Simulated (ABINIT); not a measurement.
**Geometry relaxation of HfPbO₃ (part 1 of 3)**

- system: HfPbO₃ (Pm-3m, 5 atoms in the cell)
- method: Kohn-Sham DFT of a periodic cell, LDA, PseudoDojo NC SR LDA v0.4.1 standard, no spin polarisation (ABINIT 10.8.3)

The structure derives from a Materials Project entry.

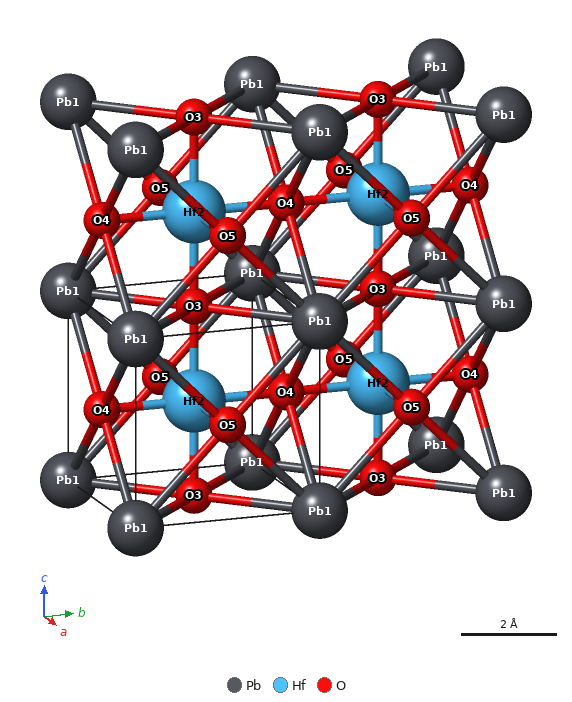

Fig. 1: The input geometry (ball-and-stick view of the cell of the calculation, repeated 1 × 2 × 2, seen slightly off an axis; atoms are numbered from 1 in the order of the input). An atom can appear more than once, as a periodic image.

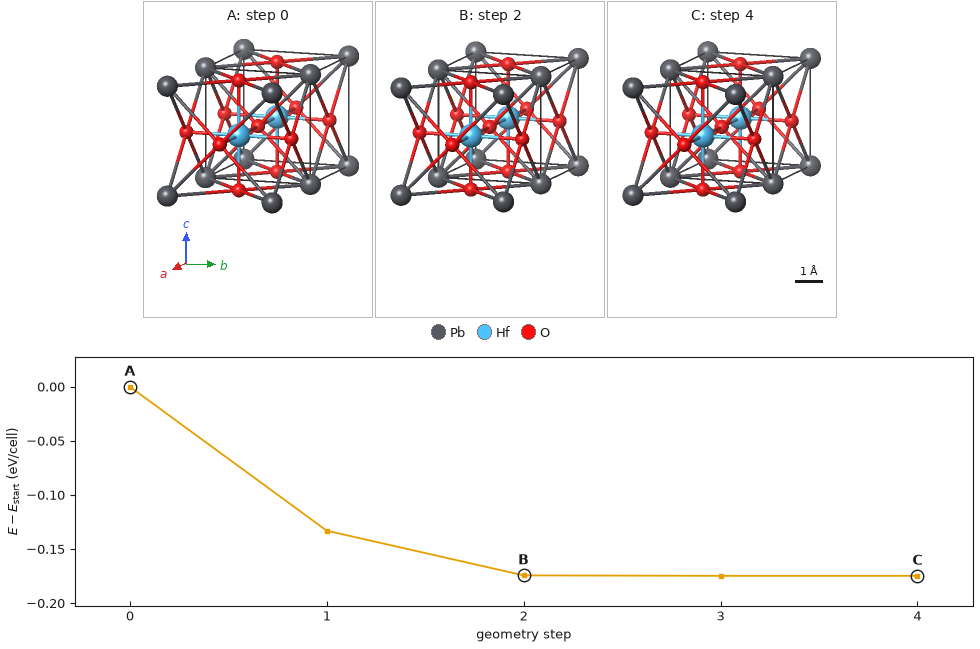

Fig. 2: Frames of the relaxation (ball-and-stick view of the cell of the calculation, repeated 2 × 1 × 1, seen slightly off an axis) above the curves, on which the letters mark them (steps are counted from 0).

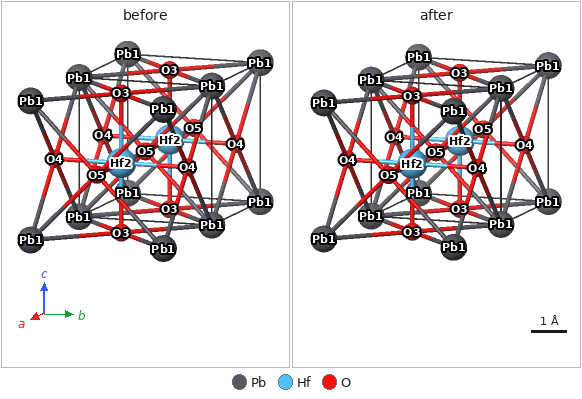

Fig. 3: Before (left) and after (right) the relaxation, at one scale (ball-and-stick view of the cell of the calculation, repeated 2 × 1 × 1, seen slightly off an axis). No atom moves by more than 0.005 Å relative to the cell. The drawn cell changes as follows: a = b = c 4.155 → 4.064 Å (−2.2 %); the volume changes by −6.5 %. Distances before and after: Pb1–O3 2.938 → 2.873 Å, Hf2–O3 2.078 → 2.032 Å. The space group stays Pm-3m (No. 221). Over 4 geometry steps the energy falls by 0.175 eV per cell of the calculation. All forces vanish by symmetry, so only the cell relaxes. (Atoms are counted from 1 in the order of the input.)

The input that produced these results follows, with the program's output.

**Input**
```
# Pseudopotentials
pp_dirpath "./"
pseudos "Pb.upf, Hf.upf, O.upf"

# Structure
acell 3*1.0 Angstrom
rprim
     4.1554810000     0.0000000000     0.0000000000
     0.0000000000     4.1554810000     0.0000000000
     0.0000000000     0.0000000000     4.1554810000
ntypat 3
znucl 82 72 8
natom 5
typat 1 2 3 3 3
chkprim 0
chksymtnons 0
tolsym 1.0e-6
xred
            0.0            0.0            0.0
            1/2            1/2            1/2
            1/2            1/2            0.0
            1/2            0.0            1/2
            0.0            1/2            1/2

# Plane-wave basis
ecut 1142.878222 eV
ecutsm 0.5

# k points
kptopt 1
ngkpt 5 5 5
nshiftk 1
shiftk 0.0 0.0 0.0

# Exchange and correlation
ixc 7

# Bands and occupations
nband 27
occopt 3
tsmear 0.00183747

# SCF cycle
nstep 80
tolvrs 1.0e-12

# Output
iomode 3
prteig 0
prtebands 0
prtwf 0
prtden 0

# Relaxation
ionmov 2
optcell 2
ntime 50
tolmxf 2.0e-5
dilatmx 1.08
```

Command:
```bash
abinit run.abi > log 2>&1
```

**Log**
```
.Version 10.8.3 of ABINIT
 Symmetries : space group Pm -3 m (#221); Bravais cP (primitive cubic)
================================================================================
 Values of the parameters that define the memory need of the present run
     intxc =       0    ionmov =       2      iscf =       7    lmnmax =       8
     lnmax =       8     mgfft =      50  mpssoang =       4    mqgrid =    3001
     natom =       5  nloc_mem =       1    nspden =       1   nspinor =       1
    nsppol =       1      nsym =      48    n1xccc =    2501    ntypat =       3
    occopt =       3   xclevel =       1
       mpw =        7993          nfft =      125000          nkpt =          10
================================================================================
================================================================================

--------------------------------------------------------------------------------
------------- Echo of variables that govern the present computation ------------
--------------------------------------------------------------------------------
 -outvars: echo values of preprocessed input variables --------
            acell      1.8897261259E+00  1.8897261259E+00  1.8897261259E+00 Bohr
              amu      2.07200000E+02  1.78490000E+02  1.59994000E+01
          chkprim           0
      chksymtnons           0
          dilatmx      1.08000000E+00
             ecut      4.20000000E+01 Hartree
           ecutsm      5.00000000E-01 Hartree
           ionmov           2
              ixc           7
         kptrlatt        5    0    0      0    5    0      0    0    5
          kptrlen      3.92636051E+01
            natom           5
            nband          27
            ngfft          50      50      50
             nkpt          10
            nstep          80
             nsym          48
            ntime          50
           ntypat           3
           occopt           3
          optcell           2
           prtden           0
        prtebands           0
           prteig           0
            prtwf           0
            rprim      4.1554810000E+00  0.0000000000E+00  0.0000000000E+00
                       0.0000000000E+00  4.1554810000E+00  0.0000000000E+00
                       0.0000000000E+00  0.0000000000E+00  4.1554810000E+00
          spgroup         221
           tolmxf      2.00000000E-05
           tolsym      1.00000000E-06
           tolvrs      1.00000000E-12
           tsmear      1.83747000E-03 Hartree
            typat      1  2  3  3  3
           xangst      0.0000000000E+00  0.0000000000E+00  0.0000000000E+00
                       2.0777405000E+00  2.0777405000E+00  2.0777405000E+00
                       2.0777405000E+00  2.0777405000E+00  0.0000000000E+00
                       2.0777405000E+00  0.0000000000E+00  2.0777405000E+00
                       0.0000000000E+00  2.0777405000E+00  2.0777405000E+00
            xcart      0.0000000000E+00  0.0000000000E+00  0.0000000000E+00
                       3.9263605057E+00  3.9263605057E+00  3.9263605057E+00
                       3.9263605057E+00  3.9263605057E+00  0.0000000000E+00
                       3.9263605057E+00  0.0000000000E+00  3.9263605057E+00
                       0.0000000000E+00  3.9263605057E+00  3.9263605057E+00
             xred      0.0000000000E+00  0.0000000000E+00  0.0000000000E+00
                       5.0000000000E-01  5.0000000000E-01  5.0000000000E-01
                       5.0000000000E-01  5.0000000000E-01  0.0000000000E+00
                       5.0000000000E-01  0.0000000000E+00  5.0000000000E-01
                       0.0000000000E+00  5.0000000000E-01  5.0000000000E-01
            znucl       82.00000   72.00000    8.00000

================================================================================

 chkinp: Checking input parameters for consistency.

================================================================================
== DATASET  1 ==================================================================

--- !DatasetInfo
iteration_state: {dtset: 1, }
dimensions: {natom: 5, nkpt: 10, mband: 27, nsppol: 1, nspinor: 1, nspden: 1, mpw: 7993, }
cutoff_energies: {ecut:  42.0, pawecutdg:  -1.0, }
electrons: {nelect:   4.40000000E+01, charge:   0.00000000E+00, occopt:   3.00000000E+00, tsmear:   1.83747000E-03, }
meta: {optdriver: 0, ionmov: 2, optcell: 2, iscf: 7, paral_kgb: 0, }
...

 Exchange-correlation functional for the present dataset will be:
  LDA: Perdew-Wang 92 LSD fit to Ceperley-Alder data - ixc=7
  J.P.Perdew and Y.Wang, PRB 45, 13244 (1992)

 Real(R)+Recip(G) space primitive vectors, cartesian coordinates (Bohr,Bohr^-1):
 R(1)=  7.8527210  0.0000000  0.0000000  G(1)=  0.1273444  0.0000000  0.0000000
 R(2)=  0.0000000  7.8527210  0.0000000  G(2)=  0.0000000  0.1273444  0.0000000
 R(3)=  0.0000000  0.0000000  7.8527210  G(3)=  0.0000000  0.0000000  0.1273444
 Unit cell volume ucvol=  4.8423983E+02 bohr^3
 Angles (23,13,12)=  9.00000000E+01  9.00000000E+01  9.00000000E+01 degrees

 getcut: wavevector=  0.0000  0.0000  0.0000  ngfft=  50  50  50
         ecut(hartree)=     48.989   => boxcut(ratio)=   2.02086

--- Pseudopotential description ------------------------------------------------
- pspini: atom type   1  psp file is ./Pb.upf
  82.00000  14.00000  180309                  znucl, zion, pspdat
12 -1012 2 -1 1638                            pspcod,pspxc,lmax,lloc,mmax
     nproj     2     2     2     0

- pspini: atom type   2  psp file is ./Hf.upf
  72.00000  12.00000  180309                  znucl, zion, pspdat
12 -1012 3 -1 1618                            pspcod,pspxc,lmax,lloc,mmax
     nproj     2     2     2     2

- pspini: atom type   3  psp file is ./O.upf
   8.00000   6.00000  201201                  znucl, zion, pspdat
12 -1012 2 -1 926                             pspcod,pspxc,lmax,lloc,mmax
     nproj     2     2     1     0

   3.73588695E+03                                ecore*ucvol(ha*bohr**3)
--------------------------------------------------------------------------------

================================================================================

=== [ionmov= 2] Broyden-Fletcher-Goldfarb-Shanno method (forces)
================================================================================

--- Iteration: ( 1/50) Internal Cycle: (1/1)
--------------------------------------------------------------------------------

---SELF-CONSISTENT-FIELD CONVERGENCE--------------------------------------------

--- !BeginCycle
iteration_state: {dtset: 1, itime: 1, icycle: 1, }
solver: {iscf: 7, nstep: 80, nline: 4, wfoptalg: 0, }
tolerances: {tolvrs: 1.00E-12, }
...

     iter   Etot(hartree)      deltaE(h)  residm     vres2
 ETOT  1  -175.77018107437    -1.758E+02 1.915E-01 2.107E+03
 ETOT  2  -175.78461241333    -1.443E-02 1.728E-02 2.362E+03
 ETOT  3  -176.43312201610    -6.485E-01 1.370E-02 1.835E+02
 ETOT  4  -176.46819621399    -3.507E-02 2.426E-03 1.314E+00
 ETOT  5  -176.46846996326    -2.737E-04 1.163E-03 5.151E-02
 ETOT  6  -176.46847672726    -6.764E-06 1.271E-03 6.190E-04
 ETOT  7  -176.46847678009    -5.282E-08 2.053E-03 2.945E-04
 ETOT  8  -176.46847683445    -5.437E-08 1.503E-03 2.962E-05
 ETOT  9  -176.46847684030    -5.842E-09 1.957E-03 9.605E-07
 ETOT 10  -176.46847684048    -1.828E-10 1.015E-03 3.109E-09
 ETOT 11  -176.46847684049    -6.878E-12 1.108E-03 1.020E-10
 ETOT 12  -176.46847684048     1.506E-12 4.698E-04 3.318E-12
 ETOT 13  -176.46847684049    -2.956E-12 4.731E-04 8.275E-13

 At SCF step   13       vres2   =  8.28E-13 < tolvrs=  1.00E-12 =>converged.

 Cartesian components of stress tensor (hartree/bohr^3)
  sigma(1 1)=  3.84378259E-04  sigma(3 2)=  0.00000000E+00
  sigma(2 2)=  3.84378259E-04  sigma(3 1)=  0.00000000E+00
  sigma(3 3)=  3.84378259E-04  sigma(2 1)=  0.00000000E+00

--- !ResultsGS
iteration_state: {dtset: 1, itime: 1, icycle: 1, }
comment   : Summary of ground state results
lattice_vectors:
- [  7.8527210,   0.0000000,   0.0000000, ]
- [  0.0000000,   7.8527210,   0.0000000, ]
- [  0.0000000,   0.0000000,   7.8527210, ]
lattice_lengths: [   7.85272,    7.85272,    7.85272, ]
lattice_angles: [ 90.000,  90.000,  90.000, ] # degrees, (23, 13, 12)
lattice_volume:   4.8423983E+02
convergence: {deltae: -2.956E-12, res2:  8.275E-13, residm:  4.731E-04, diffor: null, }
etotal    :  -1.76468477E+02
entropy   :   0.00000000E+00
fermie    :   2.15275432E-01
cartesian_stress_tensor: # hartree/bohr^3
- [  3.84378259E-04,   0.00000000E+00,   0.00000000E+00, ]
- [  0.00000000E+00,   3.84378259E-04,   0.00000000E+00, ]
- [  0.00000000E+00,   0.00000000E+00,   3.84378259E-04, ]
pressure_GPa:  -1.1309E+01
xred      :
- [  0.0000E+00,   0.0000E+00,   0.0000E+00, Pb]
- [  5.0000E-01,   5.0000E-01,   5.0000E-01, Hf]
- [  5.0000E-01,   5.0000E-01,   0.0000E+00,  O]
- [  5.0000E-01,   0.0000E+00,   5.0000E-01,  O]
- [  0.0000E+00,   5.0000E-01,   5.0000E-01,  O]
cartesian_forces: # hartree/bohr
- [ -0.00000000E+00,  -0.00000000E+00,  -0.00000000E+00, ]
- [ -0.00000000E+00,  -0.00000000E+00,  -0.00000000E+00, ]
- [ -0.00000000E+00,  -0.00000000E+00,  -0.00000000E+00, ]
- [ -0.00000000E+00,  -0.00000000E+00,  -0.00000000E+00, ]
- [ -0.00000000E+00,  -0.00000000E+00,  -0.00000000E+00, ]
force_length_stats: {min:   0.00000000E+00, max:   0.00000000E+00, mean:   0.00000000E+00, }
...

 Integrated electronic density in atomic spheres:
 ------------------------------------------------
 Atom  Sphere_radius  Integrated_density
    1        2.00000         10.04049174
    2        2.00000          8.37581654
    3        2.00000          6.18970971
    4        2.00000          6.18970971
    5        2.00000          6.18970971

---OUTPUT-----------------------------------------------------------------------
```

Timing: the LDA cell relaxation behind this (5 atoms in its input) took 7.8 min of wall time on one thread of Arm Neoverse V1. The host was shared with other jobs, which can slow a run.
